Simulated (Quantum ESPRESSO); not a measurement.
# Electronic-structure run, with input and output: TiAl (part 2 of 2)

The same run, continued: TiAl (Pm-3m, 2 atoms in the cell); Kohn-Sham DFT of a periodic cell, PBE with D3(BJ), PseudoDojo 0.4 SR PBE stringent, no spin polarisation (Quantum ESPRESSO 7.5); cutoff 1142.88 eV, 8×8×8 k-mesh, fermi-dirac of 0.1 eV. The structure derives from a Materials Project entry.

Geometry of the input (Å; fractional positions):
```
3.1791  0.0000  0.0000
0.0000  3.1791  0.0000
0.0000  0.0000  3.1791
Ti 0.0000  0.0000  0.0000
Al 0.5000  0.5000  0.5000
```

Log, continued
```
     total energy              =    -123.45289197 Ry
     estimated scf accuracy    <       0.00005602 Ry

     iteration #  5     ecut=    84.00 Ry     beta= 0.50
     Davidson diagonalization with overlap
     ethr =  3.73E-07,  avg # of iterations =  2.9

     total energy              =    -123.45290724 Ry
     estimated scf accuracy    <       0.00000689 Ry

     iteration #  6     ecut=    84.00 Ry     beta= 0.50
     Davidson diagonalization with overlap
     ethr =  4.60E-08,  avg # of iterations =  2.5

     total energy              =    -123.45290888 Ry
     estimated scf accuracy    <       0.00000039 Ry

     iteration #  7     ecut=    84.00 Ry     beta= 0.50
     Davidson diagonalization with overlap
     ethr =  2.58E-09,  avg # of iterations =  2.3

     total energy              =    -123.45290893 Ry
     estimated scf accuracy    <       0.00000003 Ry

     iteration #  8     ecut=    84.00 Ry     beta= 0.50
     Davidson diagonalization with overlap
     ethr =  1.83E-10,  avg # of iterations =  2.9

     total energy              =    -123.45290894 Ry
     estimated scf accuracy    <          5.8E-09 Ry

     iteration #  9     ecut=    84.00 Ry     beta= 0.50
     Davidson diagonalization with overlap
     ethr =  3.86E-11,  avg # of iterations =  2.0

     End of self-consistent calculation

          k = 0.0000 0.0000 0.0000 (  2801 PWs)   bands (ev):

   -45.4271 -21.6377 -21.6377 -21.6377   2.1775  10.0197  10.0197  13.2665
    13.2665  13.2665  15.8637  15.8637  15.8637

          k = 0.0000 0.0000 0.1250 (  2857 PWs)   bands (ev):

   -45.4250 -21.6630 -21.6355 -21.6355   2.4257   9.8661  10.1301  12.8832
    12.8832  13.2955  15.0119  16.4306  16.4306

          k = 0.0000 0.0000 0.2500 (  2814 PWs)   bands (ev):

   -45.4197 -21.7238 -21.6301 -21.6301   3.1492   9.0775  10.4206  12.2446
    12.2446  13.3667  14.2090  17.6434  17.6434

          k = 0.0000 0.0000 0.3750 (  2830 PWs)   bands (ev):

   -45.4144 -21.7840 -21.6247 -21.6247   4.2815   7.5800  10.7552  11.7760
    11.7760  13.4396  14.2774  18.3255  19.1360

          k = 0.0000 0.0000-0.5000 (  2826 PWs)   bands (ev):

   -45.4123 -21.8087 -21.6225 -21.6225   5.4127   6.2596  10.9112  11.6090
    11.6090  13.4704  14.4554  17.9750  20.9382

          k = 0.0000 0.1250 0.1250 (  2843 PWs)   bands (ev):

   -45.4228 -21.6619 -21.6593 -21.6332   2.6689   9.9120  10.0733  12.4503
    12.7917  13.0966  15.3108  15.7108  16.9278

          k = 0.0000 0.1250 0.2500 (  2815 PWs)   bands (ev):

   -45.4176 -21.7209 -21.6547 -21.6279   3.3764   9.2181  10.3139  11.8921
    12.2851  13.1066  14.4748  16.5283  18.0449

          k = 0.0000 0.1250 0.3750 (  2818 PWs)   bands (ev):

   -45.4123 -21.7806 -21.6489 -21.6225   4.4766   7.7533  10.7038  11.5258
    11.8439  13.1938  14.3317  17.4785  19.1775

          k = 0.0000 0.1250-0.5000 (  2826 PWs)   bands (ev):

   -45.4102 -21.8052 -21.6465 -21.6203   5.5251   6.5188  10.9903  11.2654
    11.6827  13.2332  14.4359  17.8325  19.4544

          k = 0.0000 0.2500 0.2500 (  2824 PWs)   bands (ev):

   -45.4124 -21.7165 -21.7113 -21.6226   4.0312   9.5054   9.6671  11.5567
    12.2936  12.6999  14.5966  15.8097  18.9424

          k = 0.0000 0.2500 0.3750 (  2811 PWs)   bands (ev):

   -45.4072 -21.7725 -21.7068 -21.6172   5.0198   8.2288  10.1233  11.3411
    12.0142  12.6937  14.3609  16.3683  18.5481

          k = 0.0000 0.2500-0.5000 (  2802 PWs)   bands (ev):

   -45.4051 -21.7966 -21.7039 -21.6150   5.8340   7.2567  10.4822  11.0810
    11.8714  12.7409  14.3560  17.1598  17.5886

          k = 0.0000 0.3750 0.3750 (  2830 PWs)   bands (ev):

   -45.4021 -21.7656 -21.7630 -21.6119   5.7629   8.6564   9.4352  11.1071
    12.1556  12.3217  14.2654  16.0659  17.3645

          k = 0.0000 0.3750-0.5000 (  2818 PWs)   bands (ev):

   -45.4000 -21.7880 -21.7609 -21.6097   6.2289   8.3502   9.6956  10.7425
    12.0782  12.3259  14.2368  16.4691  16.4968

          k = 0.0000-0.5000-0.5000 (  2832 PWs)   bands (ev):

   -45.3979 -21.7844 -21.7844 -21.6075   6.4389   9.3412   9.3412   9.9928
    12.1702  12.1702  14.2008  16.1699  16.2475

          k = 0.1250 0.1250 0.1250 (  2824 PWs)   bands (ev):

   -45.4206 -21.6607 -21.6569 -21.6569   2.9072  10.0100  10.0100  12.2305
    12.6852  12.6852  15.8247  15.8247  16.1840

          k = 0.1250 0.1250 0.2500 (  2807 PWs)   bands (ev):

   -45.4154 -21.7181 -21.6534 -21.6513   3.5987   9.3480  10.2743  11.8638
    11.9991  12.7805  14.7983  16.7845  16.8828

          k = 0.1250 0.1250 0.3750 (  2818 PWs)   bands (ev):

   -45.4102 -21.7773 -21.6475 -21.6456   4.6671   7.9257  10.6214  11.4329
    11.8523  12.9032  14.4379  17.6184  17.8587

          k = 0.1250 0.1250-0.5000 (  2830 PWs)   bands (ev):

   -45.4081 -21.8017 -21.6450 -21.6432   5.6442   6.7663  10.9041  11.0959
    11.8525  12.9528  14.4517  17.9242  18.7965

          k = 0.1250 0.2500 0.2500 (  2821 PWs)   bands (ev):

   -45.4103 -21.7137 -21.7086 -21.6466   4.2383   9.6602   9.6817  11.6209
    11.9035  12.4063  15.0254  15.9359  17.4930

          k = 0.1250 0.2500 0.3750 (  2826 PWs)   bands (ev):

   -45.4051 -21.7694 -21.7042 -21.6409   5.1989   8.3891  10.0305  11.4173
    11.9623  12.4464  14.5655  16.4376  18.1905

          k = 0.1250 0.2500-0.5000 (  2816 PWs)   bands (ev):

   -45.4030 -21.7933 -21.7013 -21.6385   5.9725   7.4592  10.1998  11.2445
    12.1116  12.4607  14.4323  17.0581  17.9191

          k = 0.1250 0.3750 0.3750 (  2807 PWs)   bands (ev):

   -45.4001 -21.7625 -21.7601 -21.6352   5.9312   8.7999   9.3125  11.1478
    12.1712  12.3892  14.4461  15.9470  17.3628

          k = 0.1250 0.3750-0.5000 (  2816 PWs)   bands (ev):

   -45.3980 -21.7848 -21.7580 -21.6329   6.3969   8.4370   9.4881  10.8785
    12.3544  12.3789  14.3119  16.1273  16.5668

          k = 0.1250-0.5000-0.5000 (  2804 PWs)   bands (ev):

   -45.3959 -21.7813 -21.7813 -21.6306   6.6274   9.1536   9.1536  10.3371
    12.4602  12.4602  14.2101  15.7957  16.1400

          k = 0.2500 0.2500 0.2500 (  2812 PWs)   bands (ev):

   -45.4052 -21.7088 -21.7022 -21.7022   4.8301   9.6937   9.6937  11.2516
    11.9782  11.9782  15.8928  15.8928  16.2039

          k = 0.2500 0.2500 0.3750 (  2824 PWs)   bands (ev):

   -45.4001 -21.7618 -21.6995 -21.6958   5.7014   8.7483   9.6653  11.6466
    11.7467  12.3300  14.9348  16.1300  16.9123

          k = 0.2500 0.2500-0.5000 (  2810 PWs)   bands (ev):

   -45.3980 -21.7853 -21.6967 -21.6932   6.3570   7.9749   9.6404  11.6906
    11.9679  12.5636  14.5238  16.0439  17.9281

          k = 0.2500 0.3750 0.3750 (  2813 PWs)   bands (ev):

   -45.3951 -21.7552 -21.7530 -21.6912   6.4037   8.9792   9.0393  11.4669
    12.3083  12.5467  14.9494  15.1694  16.7341

          k = 0.2500 0.3750-0.5000 (  2816 PWs)   bands (ev):

   -45.3930 -21.7772 -21.7509 -21.6885   6.8672   8.5344   9.0754  11.4710
    12.5292  12.9723  14.4785  14.8698  16.7243

          k = 0.2500-0.5000-0.5000 (  2832 PWs)   bands (ev):

   -45.3909 -21.7739 -21.7739 -21.6859   7.1639   8.7807   8.7807  11.3175
    13.1484  13.1484  14.2325  14.4170  15.9802

          k = 0.3750 0.3750 0.3750 (  2830 PWs)   bands (ev):

   -45.3900 -21.7486 -21.7458 -21.7458   7.0616   8.7913   8.7913  12.2792
    12.6994  12.6994  14.0174  15.6882  15.6882

          k = 0.3750 0.3750-0.5000 (  2842 PWs)   bands (ev):

   -45.3880 -21.7696 -21.7446 -21.7429   7.5043   8.5073   8.6944  12.5940
    12.7616  13.4357  13.6556  14.6005  16.2524

          k = 0.3750-0.5000-0.5000 (  2836 PWs)   bands (ev):

   -45.3859 -21.7665 -21.7665 -21.7408   7.9093   8.4731   8.4731  12.7609
    12.8460  13.9416  13.9416  14.2550  15.4594

          k =-0.5000-0.5000-0.5000 (  2872 PWs)   bands (ev):

   -45.3838 -21.7634 -21.7634 -21.7634   8.3582   8.3582   8.3582  12.0850
    14.2644  14.2644  14.3669  14.3669  14.3669

     the Fermi energy is    11.4571 ev

!    total energy              =    -123.45290894 Ry
     estimated scf accuracy    <          5.7E-11 Ry
     smearing contrib. (-TS)   =      -0.00576399 Ry
     internal energy E=F+TS    =    -123.44714495 Ry

     The total energy is F=E-TS. E is the sum of the following terms:
     one-electron contribution =     -53.43900678 Ry
     hartree contribution      =      31.62905963 Ry
     xc contribution           =     -19.70043552 Ry
     ewald contribution        =     -81.87115572 Ry
     DFT-D3 Dispersion         =      -0.06560656 Ry

     convergence has been achieved in   9 iterations

     Forces acting on atoms (cartesian axes, Ry/au):

     atom    1 type  1   force =     0.00000000    0.00000000    0.00000000
     atom    2 type  2   force =     0.00000000    0.00000000    0.00000000

     Total force =     0.000000     Total SCF correction =     0.000000

     Computing stress (Cartesian axis) and pressure

          total   stress  (Ry/bohr**3)                   (kbar)     P=      -33.06
  -0.00022471   0.00000000   0.00000000          -33.06        0.00        0.00
   0.00000000  -0.00022471   0.00000000            0.00      -33.06        0.00
   0.00000000   0.00000000  -0.00022471            0.00        0.00      -33.06

=------------------------------------------------------------------------------=
   JOB DONE.
=------------------------------------------------------------------------------=
```

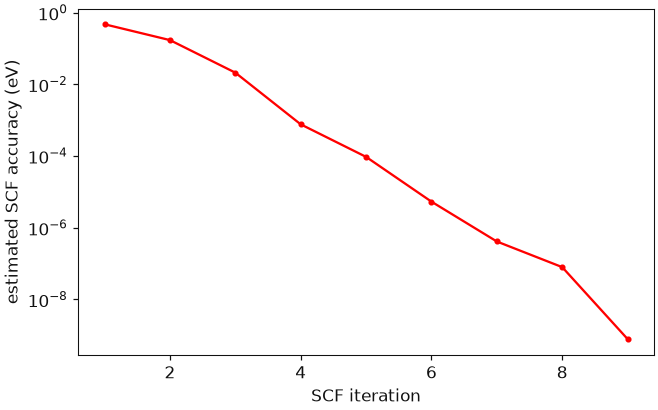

Convergence of the self-consistent field: estimated SCF accuracy against the iteration. The field takes 9 iterations in all.

Key numbers

```csv
quantity,value
outcome,converged
space group (tolerance 0.01 Å),Pm-3m (221)
electrons treated,15
free energy,−1679.6624 eV
Fermi energy,11.457 eV
gap on the k-point mesh,none (metallic)
pressure,−3.31 GPa
largest force (length of the vector),under 0.001 eV/Å
wall time,30 s
peak memory,0.09 GiB
```

Hardware used: one thread of Arm Neoverse V2. The host was shared with other jobs.
